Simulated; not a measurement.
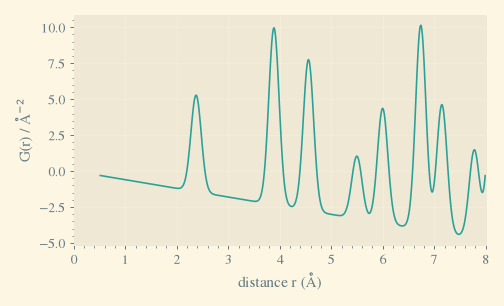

The curve is a calculated X-ray PDF: distances of the static structure, each pair weighted by the product of the atomic numbers (X-ray weights at Q = 0), broadened by Gaussians with σ = 0.10 Å. No termination ripples are included.

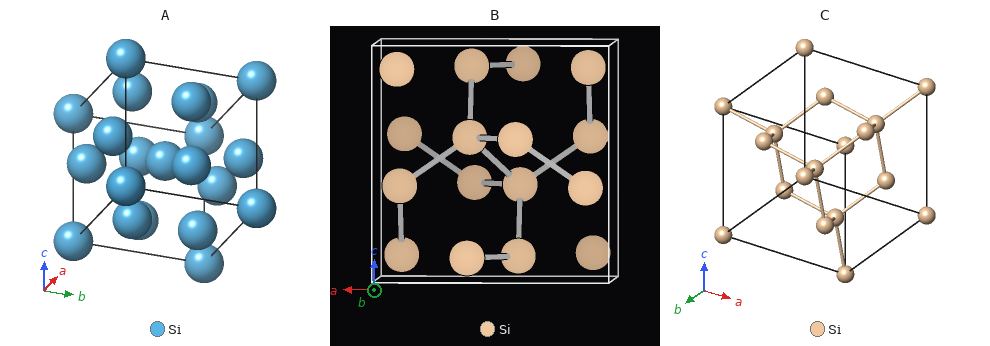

Candidate structures:

A. Si, a = 4.851 Å, b = 4.851 Å, c = 4.851 Å, α = 90.00°, β = 90.00°, γ = 90.00°, Pm-3n

B. Si, a = 6.567 Å, b = 6.567 Å, c = 6.567 Å, α = 90.00°, β = 90.00°, γ = 90.00°, Ia-3

C. Si, a = 5.503 Å, b = 5.503 Å, c = 5.503 Å, α = 90.00°, β = 90.00°, γ = 90.00°, Fd-3m

Origins: A, the geometry relaxed with DFT, LDA (PW92), plane waves (420 eV) with PAW, scalar-relativistic; the starting structure was generated, so it need not be a known form of this composition; B, coordinates from a relaxation with the program, DFT, LDA (PW92), plane waves (420 eV) with PAW, scalar-relativistic; C, the input geometry of an electronic-structure calculation (not necessarily at equilibrium).

> From which structure was the curve computed?

Candidate C, Si, Fd-3m (first clear peaks at 2.38 Å (Si–Si) and 3.89 Å (Si–Si)). The others: A would give first clear peaks at 2.71 Å (Si–Si) and 2.95 Å (Si–Si); B would give first clear peaks at 2.35 Å (Si–Si) and 3.55 Å (Si–Si).

Timing: 3 timed runs behind this (inputs of 2 to 8 atoms) needed 1.2 to 6.9 s of wall time each, on 1 to 2 threads (processor not recorded). The program was a development build.
